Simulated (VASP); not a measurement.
Li2O (3 atoms in the cell), run with VASP.

INCAR
```
ENCUT = 520.000000
EDIFF = 1.00e-07
GGA = PE
PREC = Accurate
IBRION = -1
ISIF = 2
NBANDS = 13
NSW = 0
LASPH = .TRUE.
LCHARG = .FALSE.
LWAVE = .FALSE.
LREAL = .FALSE.
NELM = 74
ISMEAR = 0
SIGMA = 5.0
```

KPOINTS
```
KPOINTS created by Atomic Simulation Environment
0
Gamma
10 10 10
0 0 0
```

POSCAR
```
Li O
 1.0000000000000000
     0.0000000000000000    2.2863690217432397    2.2863690217432397
     2.2863690217432397    0.0000000000000000    2.2863690217432397
     2.2863690217432397    2.2863690217432397    0.0000000000000000
 Li  O
   2   1
Cartesian
  1.1431845108716199  1.1431845108716199  1.1431845108716199
  3.4295535326148601  3.4295535326148601  3.4295535326148601
  0.0000000000000000  0.0000000000000000  0.0000000000000000
```

Will this run converge, and how?

It converged, after 13 steps. The energy change comes down, with one marked jump up, by about 3 orders of magnitude, at step 6. The jump at step 6 comes where the charge density, held fixed for the first 5 steps, starts to be updated. The input holds a fault (smearing far too wide). The SCF closed all the same, which doesn't make the results meaningful for the real system.

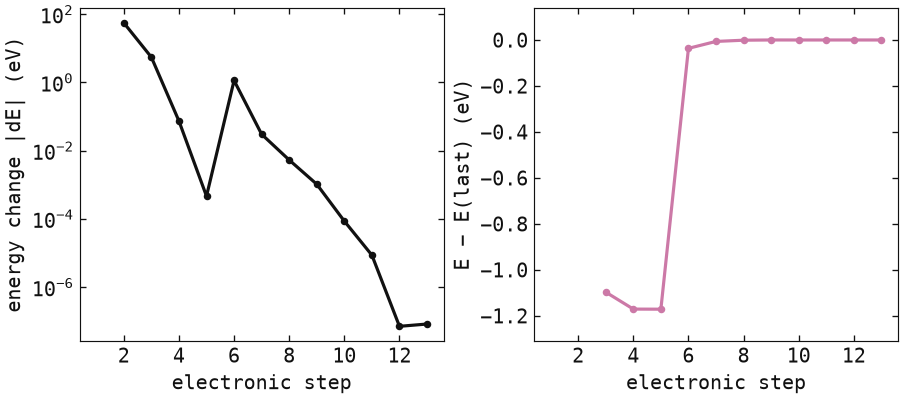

Electronic steps of a calculation: energy change |dE|, free energy less its last value. The first two energies lie far off the scale and aren't drawn.

Timing: the VASP run behind this (3 atoms in its input) took 10 s of wall time on one MPI rank of Intel Xeon Platinum 8488C. Launch command: `mpirun -np 1 vasp_std`. The host was shared with other jobs, which can slow a run.
